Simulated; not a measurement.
A series of calculations on CrClO

Part 1: Relaxation

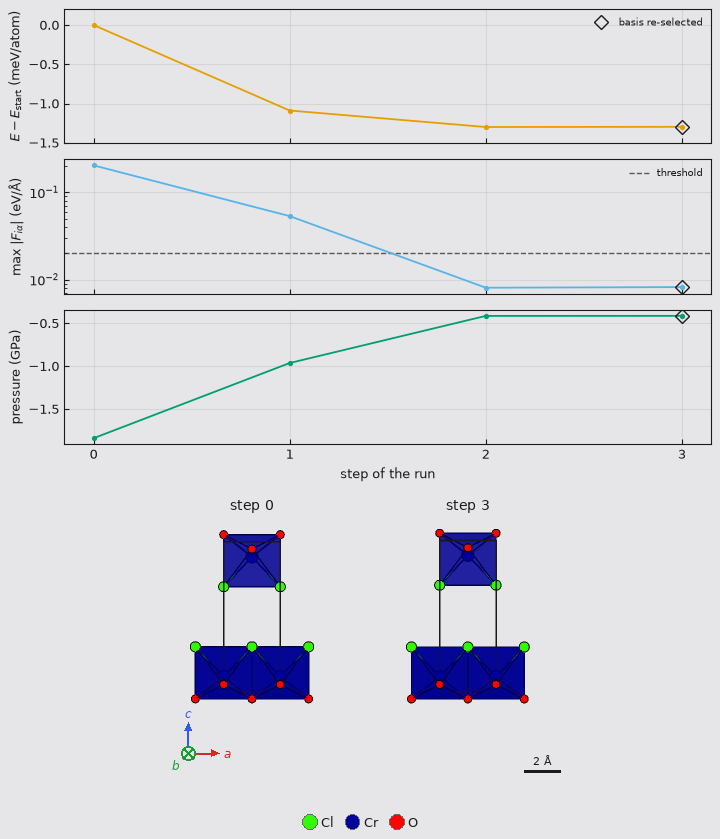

First and last geometry of a relaxation of crystalline CrClO (built on the CrClO-type type), with the history of the run. The picture is a polyhedral view of the cell of the calculation, seen along the b axis.

Level of theory: DFT r2SCAN, scalar-relativistic, plane waves, PAW.

Input
```yaml
crystal:
  lattice:
    - [3.2100885369, 0.0, 0.0]
    - [0.0, 3.8836838328, 0.0]
    - [0.0, 0.0, 8.4931097257]
  atoms:
    - { symbol: Cl, position: [0.0, 0.5, 0.700159302] }
    - { symbol: Cl, position: [0.5, 0.0, 0.299840698] }
    - { symbol: Cr, position: [0.0, 0.0, 0.1001999922], spin: 3.0 }
    - { symbol: Cr, position: [0.5, 0.5, 0.8998000078], spin: 3.0 }
    - { symbol: O, position: [0.5, 0.0, 0.9520417667] }
    - { symbol: O, position: [0.0, 0.5, 0.0479582333] }
basis:
  ecutwfc: 500
  ecutrho_ratio: 4
kpoints:
  mp_grid: { grid: [10, 8, 4] }
hamiltonian:
  xc: r2scan
scf:
  occupations: { method: gaussian, width: 0.05 }
output:
  forces: true
  stress: true
  eigenvalues: true
  populations: true
magnetization:
  spin_polarized: true
relax:
  f_tol: 0.02
  max_steps: 40
  cell: { stress_tol: 0.2, fix: [volume] }
```

Run as
```bash
dft run input.yaml --threads 4 --pin off --max-ram 7168MiB --backend cpu --events-out ev --progress --plain --runs-dir out
```

Q: Did the run converge, and what did it change?

A: It converged. The largest moves relative to the cell, 0.035 Å, are those of Cl1 and Cl2. Cl1 goes along +c. Largest moves by element: Cl 0.035 Å, Cr 0.019 Å, O 0.001 Å. The drawn cell changes at constant volume: a 3.210 → 3.195 Å (−0.5 %), b 3.884 → 3.867 Å (−0.4 %), c 8.493 → 8.570 Å (+0.9 %). Among the contacts that change: Cr3–O6 1.992 → 1.980 Å, Cr3–O5 2.039 → 2.030 Å, Cl1–Cr4 2.335 → 2.329 Å. The space group stays Pmmn (No. 59). After 2 accepted moves (3 points after the start) the energy has fallen by 1.3 meV per atom. The largest force component goes from 0.2 to 0.0082 eV/Å. Pressure: −1.84 GPa at the start and −0.41 GPa at the end. The SCF was repeated once at an unchanged geometry on a basis and grid sized afresh for the cell, which shifted the energy by less than 0.05 meV per atom at most.

Limits of the set-up: layers or molecules are held without a dispersion correction, so any spacing between them is unreliable.

Part 2: Relaxation

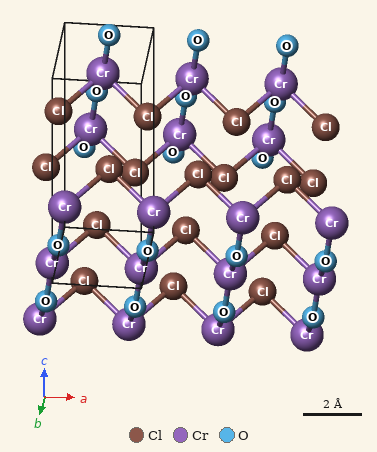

Crystalline CrClO (built on the CrClO-type type), before the relaxation. The picture is a ball-and-stick view of the cell of the calculation, repeated 3 × 2 × 1 with one cell outlined, seen from a free direction.

Case: volume 16.382 Å^3/atom.

Theory: DFT r2SCAN, scalar-relativistic, plane waves, PAW.

Input
```yaml
crystal:
  lattice:
    - [3.1218508981, 0.0, 0.0]
    - [0.0, 3.7753292096, 0.0]
    - [0.0, 0.0, 8.3396109891]
  atoms:
    - { symbol: Cl, position: [0.0, 0.5, 0.7030909898] }
    - { symbol: Cl, position: [0.5, 0.0, 0.2969090102] }
    - { symbol: Cr, position: [0.0, 0.0, 0.098484578], spin: 2.69 }
    - { symbol: Cr, position: [0.5, 0.5, 0.901515422], spin: 2.69 }
    - { symbol: O, position: [0.5, 0.0, 0.9518990333] }
    - { symbol: O, position: [0.0, 0.5, 0.0481009667] }
basis:
  ecutwfc: 500
  ecutrho_ratio: 4
kpoints:
  mp_grid: { grid: [10, 8, 4] }
hamiltonian:
  xc: r2scan
scf:
  occupations: { method: gaussian, width: 0.05 }
output:
  forces: true
  stress: true
  eigenvalues: true
  populations: true
magnetization:
  spin_polarized: true
relax:
  f_tol: 0.04
  max_steps: 40
  cell: { stress_tol: 0.4, fix: [volume] }
```

Command:
```bash
dft run input.yaml --threads 4 --pin off --max-ram 7168MiB --backend cpu --events-out ev --progress --plain --runs-dir out
```

### What does the optimiser find from here?

The energy falls by 30.1 meV per atom in 3 accepted moves (4 points after the start). Largest force component: 0.82 eV/Å at the start, 0.0057 eV/Å at the end. The pressure goes from 8.49 to 0.10 GPa. The SCF was repeated once at an unchanged geometry on a basis and grid sized afresh for the cell, which shifted the energy by less than 0.05 meV per atom at most. The largest moves relative to the cell, 0.16 Å, are those of Cl1 and Cl2. Cl2 goes along +c. By element the largest moves are Cl 0.16 Å, Cr 0.05 Å, O 0.03 Å. The drawn cell changes at constant volume: a 3.122 → 3.190 Å (+2.2 %), b 3.775 → 3.860 Å (+2.2 %), c 8.340 → 7.983 Å (−4.3 %). Near-neighbour distances that change, for instance: Cl1–Cr4 2.275 → 2.326 Å, Cr3–O5 1.983 → 2.028 Å, Cr3–O6 1.934 → 1.977 Å. The space group stays Pmmn (No. 59).

Step by step:

| step | E − E(0), meV/atom | largest force component, eV/Å | pressure, GPa | note |
| --- | --- | --- | --- | --- |
| 0 | 0.00 | 0.8235 | 8.49 |  |
| 1 | -25.09 | 0.2082 | 3.24 |  |
| 2 | -29.95 | 0.0565 | 0.43 |  |
| 3 | -30.04 | 0.0059 | 0.10 |  |
| 4 | -30.07 | 0.0057 | 0.10 | same geometry, new basis |

The end point in the same view:

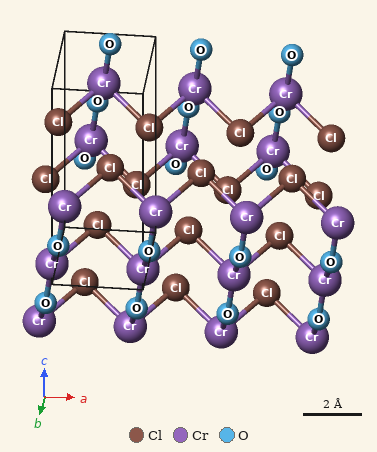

Limits of the set-up: layers or molecules are held without a dispersion correction, so any spacing between them is unreliable.

Part 3: A change

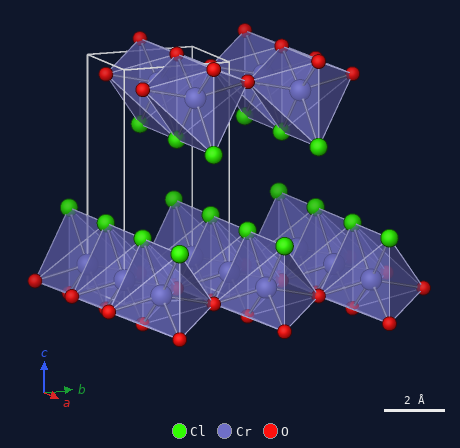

This is a crystal of CrClO (built on the CrClO-type type). A polyhedral model of the cell of the calculation, repeated 2 × 2 × 1 with one cell outlined, seen slightly off an axis.

These are results of DFT r2SCAN, scalar-relativistic, plane waves, PAW, not measurements. Settings: plane-wave cutoff 500 eV; k-point mesh 10 × 8 × 4; occupations gaussian; smearing width 0.05 eV; collinear spin.

The variant: The cell is strained by +1.9 % roughly along [3 −3 1], +1.2 % roughly along [3 1 −1], −1.9 % roughly along [1 1 1] (volume +1.1 %) and atoms are displaced by up to 0.07 Å (root mean square over those that move 0.05 Å) relative to the cell. No relaxation follows.

What does the calculation give for the changed structure?

Answer. It costs 15.1 meV per atom. Pressure: −0.1 GPa before, −1.7 GPa after. The principal stresses (compression positive) are −0.4 GPa along [2 1 1], −1.4 GPa along [2 3 −1], −3.2 GPa roughly along [3 −3 −1]. The largest force is 1.3 eV/Å, on a Cr atom. The forces point partly back along the displacements (cosine −0.67). The absolute magnetisation per cell goes from 6.17 to 6.19 μB (net moment 6.00 and 6.00 μB). Near-neighbour distances before and after: Cl–Cr 2.327 → 2.306 to 2.431 Å, Cr–O 2.029 → 1.990 to 2.078 Å, Cr–O 1.978 → 1.977 to 2.016 Å. The space group (tolerance 0.01 Å) goes from Pmmn (No. 59) to P1 (No. 1).

The changed structure in the same view:

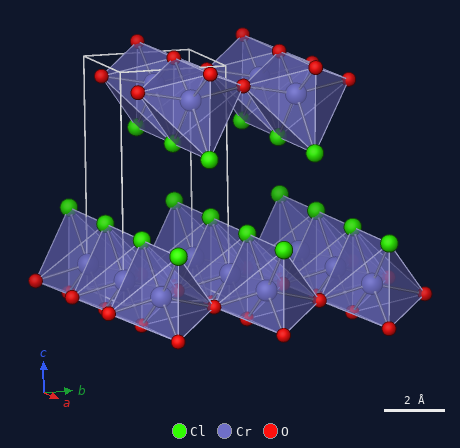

Limits of the set-up: layers or molecules are held without a dispersion correction, so any spacing between them is unreliable.

Wall time of the runs with 6 atoms in the input: r2SCAN fixed-volume relaxation (3 runs), 1.7 to 2.3 min each on 4 threads of Arm Neoverse V2; r2SCAN single point, 2.7 min on 4 threads of Arm Neoverse V1. This isn't a like-for-like benchmark. The hosts were shared with other jobs. The program was a development build.
